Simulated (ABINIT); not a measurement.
# Single-point calculation of Ru

The run: single-point calculation of Ru (P6₃/mmc, 2 atoms in the cell). Method and program: Kohn-Sham DFT of a periodic cell, PBEsol, PseudoDojo NC SR PBEsol v0.4.1 standard, no spin polarisation (ABINIT 10.8.3).

The structure derives from an entry of the Crystallography Open Database.

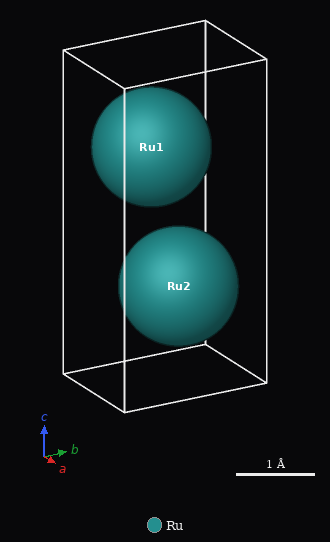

Figure 1. The structure as given in the input (spheres-only view of the cell of the calculation, seen slightly off an axis; atoms are numbered from 1 in the order of the input). An atom can appear more than once, as a periodic image.

**Key numbers**

| quantity | value |
| --- | --- |
| outcome | converged |
| space group (tolerance 0.01 Å) | P6₃/mmc (194) |
| electrons treated | 32 |
| free energy | −5498.0066 eV |
| Fermi energy | 17.477 eV |
| gap on the k-point mesh | none (metallic) |
| pressure | −5.72 GPa |
| largest force (length of the vector) | under 0.001 eV/Å |
| hardware | 1 thread of Arm Neoverse V1, 24 GiB of memory available, shared host |
| wall time | 69 s |
| peak memory | 0.11 GiB |

**Notes**

The cell is under a tension of 5.7 GPa at this level, so it is not at its equilibrium volume.

**Input**
```
pp_dirpath "./"
pseudos "Ru.upf"

acell 5.113220948 5.1132209481 8.091618293
rprim
     1.0000000000     0.0000000000     0.0000000000
    -0.5000000000     0.8660254038     0.0000000000
     0.0000000000     0.0000000000     1.0000000000
ntypat 1
znucl 44
natom 2
typat 1 1
xred
     0.6666666667     0.3333333333     0.7500000000
     0.3333333333     0.6666666667     0.2500000000

ecut 42.0

kptopt 1
ngkpt 11 11 6
nshiftk 1
shiftk 0.0 0.0 0.0

ixc -116133

nband 20
occopt 3
tsmear 0.00183747

nstep 100
tolvrs 1.0e-10

iomode 3
prtwf 0
prteig 0
prtebands 0
enunit 1
prtden 1
prtvha 1
prtvclmb 1
prtpot 1
prtelf 1
```

Command:
```bash
abinit run.abi > log 2>&1
```

**Output**
```
.Version 10.8.3 of ABINIT
 Symmetries : space group P6_3/m m c (#194); Bravais hP (primitive hexag.)
================================================================================
 Values of the parameters that define the memory need of the present run
     intxc =       0    ionmov =       0      iscf =       7    lmnmax =       6
     lnmax =       6     mgfft =      48  mpssoang =       3    mqgrid =    3001
     natom =       2  nloc_mem =       1    nspden =       1   nspinor =       1
    nsppol =       1      nsym =      24    n1xccc =    2501    ntypat =       1
    occopt =       3   xclevel =       2
       mpw =        2406          nfft =       43200          nkpt =          64
================================================================================
================================================================================

--------------------------------------------------------------------------------
------------- Echo of variables that govern the present computation ------------
--------------------------------------------------------------------------------
 -outvars: echo values of preprocessed input variables --------
            acell      5.1132209480E+00  5.1132209481E+00  8.0916182930E+00 Bohr
              amu      1.01070000E+02
             ecut      4.20000000E+01 Hartree
           enunit           1
                       outvar_i_n : Printing only first  50 k-points.
              ixc     -116133
                       outvar_i_n : Printing only first  50 k-points.
         kptrlatt       11    0    0      0   11    0      0    0    6
          kptrlen      4.85497098E+01
            natom           2
            nband          20
            ngfft          30      30      48
             nkpt          64
            nstep         100
             nsym          24
           ntypat           1
                       prtocc : prtvol=0, do not print more k-points.
           occopt           3
        prtebands           0
           prteig           0
           prtelf           1
           prtpot           1
         prtvclmb           1
           prtvha           1
            prtwf           0
            rprim      1.0000000000E+00  0.0000000000E+00  0.0000000000E+00
                      -5.0000000000E-01  8.6602540380E-01  0.0000000000E+00
                       0.0000000000E+00  0.0000000000E+00  1.0000000000E+00
          spgroup         194
           tolvrs      1.00000000E-10
           tsmear      1.83747000E-03 Hartree
            typat      1  1
                       outvars : Printing only first  50 k-points.
           xangst      1.3528999991E+00  7.8109717868E-01  3.2114249978E+00
                      -1.7639239780E-11  1.5621943574E+00  1.0704749993E+00
            xcart      2.5566104740E+00  1.4760597454E+00  6.0687137197E+00
                      -3.3333332253E-11  2.9521194909E+00  2.0229045732E+00
             xred      6.6666666667E-01  3.3333333333E-01  7.5000000000E-01
                       3.3333333333E-01  6.6666666667E-01  2.5000000000E-01
            znucl       44.00000

================================================================================

 chkinp: Checking input parameters for consistency.

================================================================================
== DATASET  1 ==================================================================

--- !DatasetInfo
iteration_state: {dtset: 1, }
dimensions: {natom: 2, nkpt: 64, mband: 20, nsppol: 1, nspinor: 1, nspden: 1, mpw: 2406, }
cutoff_energies: {ecut:  42.0, pawecutdg:  -1.0, }
electrons: {nelect:   3.20000000E+01, charge:   0.00000000E+00, occopt:   3.00000000E+00, tsmear:   1.83747000E-03, }
meta: {optdriver: 0, ionmov: 0, optcell: 0, iscf: 7, paral_kgb: 0, }
...

 Real(R)+Recip(G) space primitive vectors, cartesian coordinates (Bohr,Bohr^-1):
 R(1)=  5.1132209  0.0000000  0.0000000  G(1)=  0.1955714  0.1129132  0.0000000
 R(2)= -2.5566105  4.4281792  0.0000000  G(2)=  0.0000000  0.2258265  0.0000000
 R(3)=  0.0000000  0.0000000  8.0916183  G(3)=  0.0000000  0.0000000  0.1235847
 Unit cell volume ucvol=  1.8321252E+02 bohr^3
 Angles (23,13,12)=  9.00000000E+01  9.00000000E+01  1.20000000E+02 degrees

 getcut: wavevector=  0.0000  0.0000  0.0000  ngfft=  30  30  48
         ecut(hartree)=     42.000   => boxcut(ratio)=   2.01260

--- Pseudopotential description ------------------------------------------------
- pspini: atom type   1  psp file is ./Ru.upf
12 -116133 2 -1 1584                          pspcod,pspxc,lmax,lloc,mmax
     nproj     2     2     2

   1.29560880E+03                                ecore*ucvol(ha*bohr**3)
--------------------------------------------------------------------------------

================================================================================

--- !BeginCycle
iteration_state: {dtset: 1, }
solver: {iscf: 7, nstep: 100, nline: 4, wfoptalg: 0, }
tolerances: {tolvrs: 1.00E-10, }
...

     iter   Etot(hartree)      deltaE(h)  residm     vres2
 ETOT  1  -201.85349938404    -2.019E+02 4.460E-01 2.338E+02
 ETOT  2  -201.99981208124    -1.463E-01 3.474E-02 1.548E+02
 ETOT  3  -202.04799028337    -4.818E-02 4.996E-03 1.495E-02
 ETOT  4  -202.04801454905    -2.427E-05 2.770E-03 2.244E-04
 ETOT  5  -202.04801462555    -7.650E-08 1.697E-03 3.360E-05
 ETOT  6  -202.04801463629    -1.073E-08 9.746E-04 1.283E-06
 ETOT  7  -202.04801463670    -4.167E-10 6.084E-04 1.165E-09
 ETOT  8  -202.04801463670    -1.620E-12 3.069E-04 2.986E-12

 At SCF step    8       vres2   =  2.99E-12 < tolvrs=  1.00E-10 =>converged.

 Compute ELF
--------------------------------------------------------------------------------

 Compute kinetic energy density

 Compute gradient of the electron density
 Electron Localization Function (ELF) [min:0;max:1]
)     Maximum=    8.0418E-01  at reduced coord.    0.8333    0.4333    0.8333
)     Minimum=    1.0648E-07  at reduced coord.    0.3333    0.6667    0.2500
   Integrated=    6.2659E+01

--------------------------------------------------------------------------------
 End of ELF section

 Cartesian components of stress tensor (hartree/bohr^3)
  sigma(1 1)=  1.88862216E-04  sigma(3 2)=  0.00000000E+00
  sigma(2 2)=  1.88862213E-04  sigma(3 1)=  0.00000000E+00
  sigma(3 3)=  2.05192912E-04  sigma(2 1)=  4.37962777E-13

--- !ResultsGS
iteration_state: {dtset: 1, }
comment   : Summary of ground state results
lattice_vectors:
- [  5.1132209,   0.0000000,   0.0000000, ]
- [ -2.5566105,   4.4281792,   0.0000000, ]
- [  0.0000000,   0.0000000,   8.0916183, ]
lattice_lengths: [   5.11322,    5.11322,    8.09162, ]
lattice_angles: [ 90.000,  90.000, 120.000, ] # degrees, (23, 13, 12)
lattice_volume:   1.8321252E+02
convergence: {deltae: -1.620E-12, res2:  2.986E-12, residm:  3.069E-04, diffor: null, }
etotal    :  -2.02048015E+02
entropy   :   0.00000000E+00
fermie    :   6.42255978E-01
cartesian_stress_tensor: # hartree/bohr^3
- [  1.88862216E-04,   4.37962777E-13,   0.00000000E+00, ]
- [  4.37962777E-13,   1.88862213E-04,   0.00000000E+00, ]
- [  0.00000000E+00,   0.00000000E+00,   2.05192912E-04, ]
pressure_GPa:  -5.7167E+00
xred      :
- [  6.6667E-01,   3.3333E-01,   7.5000E-01, Ru]
- [  3.3333E-01,   6.6667E-01,   2.5000E-01, Ru]
cartesian_forces: # hartree/bohr
- [ -1.05320902E-28,   1.82421154E-28,   2.59976312E-31, ]
- [  1.05320902E-28,  -1.82421154E-28,  -2.59976312E-31, ]
force_length_stats: {min:   2.10641965E-28, max:   2.10641965E-28, mean:   2.10641965E-28, }
...

 Integrated electronic density in atomic spheres:
 ------------------------------------------------
 Atom  Sphere_radius  Integrated_density
    1        2.00000         12.86465489
    2        2.00000         12.86465489
================================================================================

 ----iterations are completed or convergence reached----

 Mean square residual over all n,k,spin=   54.881E-08; max=  30.688E-05
 reduced coordinates (array xred) for    2 atoms
       0.666666666667      0.333333333333      0.750000000000
       0.333333333333      0.666666666667      0.250000000000
 rms dE/dt=  1.1634E-27; max dE/dt=  1.0771E-27; dE/dt below (all hartree)
    1      -0.000000000000     -0.000000000000     -0.000000000000
    2      -0.000000000000      0.000000000000      0.000000000000

 cartesian coordinates (angstrom) at end:
    1      1.35289999907007     0.78109717868415     3.21142499780741
    2     -0.00000000001764     1.56219435736831     1.07047499926914

 cartesian forces (hartree/bohr) at end:
    1     -0.00000000000000     0.00000000000000     0.00000000000000
    2      0.00000000000000    -0.00000000000000    -0.00000000000000
 frms,max,avg= 1.2161420E-28 1.8242115E-28   0.000E+00  0.000E+00  0.000E+00 h/b

 cartesian forces (eV/Angstrom) at end:
    1     -0.00000000000000     0.00000000000000     0.00000000000000
    2      0.00000000000000    -0.00000000000000    -0.00000000000000
 frms,max,avg= 6.2536534E-27 9.3804729E-27   0.000E+00  0.000E+00  0.000E+00 e/A
 length scales=  5.113220948000  5.113220948100  8.091618293000 bohr
              =  2.705799998158  2.705799998211  4.281899997077 angstroms
 Fermi (or HOMO) energy (eV) =  17.47668   Average Vxc (eV)= -14.73533
 Eigenvalues (   eV  ) for nkpt=  64  k points:
 kpt#   1, nband= 20, wtk=  0.00138, kpt=  0.0000  0.0000  0.0000 (reduced coord)
 -55.53018  -55.32433  -26.04544  -25.10326  -25.10326  -24.93183  -24.93183  -24.89122
   9.47713   11.29920   14.93713   14.93713   15.11109   15.62393   15.62393   16.15476
  16.15476   18.74428   18.74428   18.77034
 prteigrs : prtvol=0 or 1, do not print more k-points.

--- !EnergyTerms
iteration_state     : {dtset: 1, }
comment             : Components of total free energy in Hartree
kinetic             :  6.50748391732240E+01
hartree             :  2.82767323882973E+01
xc                  : -3.39402252215271E+01
Ewald energy        : -1.63992206441666E+02
psp_core            :  7.07161731983539E+00
local_psp           : -1.19846182129179E+02
non_local_psp       :  1.53080270686163E+01
internal            : -2.02047397842398E+02
'-kT*entropy'       : -6.16794305350895E-04
total_energy        : -2.02048014636704E+02
total_energy_eV     : -5.49800656651297E+03
band_energy         : -1.09151793660001E+01
...

 Cartesian components of stress tensor (hartree/bohr^3)
  sigma(1 1)=  1.88862216E-04  sigma(3 2)=  0.00000000E+00
  sigma(2 2)=  1.88862213E-04  sigma(3 1)=  0.00000000E+00
  sigma(3 3)=  2.05192912E-04  sigma(2 1)=  4.37962777E-13

-Cartesian components of stress tensor (GPa)         [Pressure= -5.7167E+00 GPa]
- sigma(1 1)=  5.55651824E+00  sigma(3 2)=  0.00000000E+00
- sigma(2 2)=  5.55651815E+00  sigma(3 1)=  0.00000000E+00
- sigma(3 3)=  6.03698390E+00  sigma(2 1)=  1.28853098E-08

== END DATASET(S) ==============================================================
================================================================================

 -outvars: echo values of variables after computation  --------
            acell      5.1132209480E+00  5.1132209481E+00  8.0916182930E+00 Bohr
           etotal     -2.0204801464E+02
            fcart     -1.0532090244E-28  1.8242115412E-28  2.5997631183E-31
                       1.0532090244E-28 -1.8242115412E-28 -2.5997631183E-31
            rprim      1.0000000000E+00  0.0000000000E+00  0.0000000000E+00
                      -5.0000000000E-01  8.6602540380E-01  0.0000000000E+00
                       0.0000000000E+00  0.0000000000E+00  1.0000000000E+00
           strten      1.8886221624E-04  1.8886221333E-04  2.0519291221E-04
                       0.0000000000E+00  0.0000000000E+00  4.3796277663E-13
           xangst      1.3528999991E+00  7.8109717868E-01  3.2114249978E+00
                      -1.7639239780E-11  1.5621943574E+00  1.0704749993E+00
             xred      6.6666666667E-01  3.3333333333E-01  7.5000000000E-01
                       3.3333333333E-01  6.6666666667E-01  2.5000000000E-01
 Calculation completed.
```
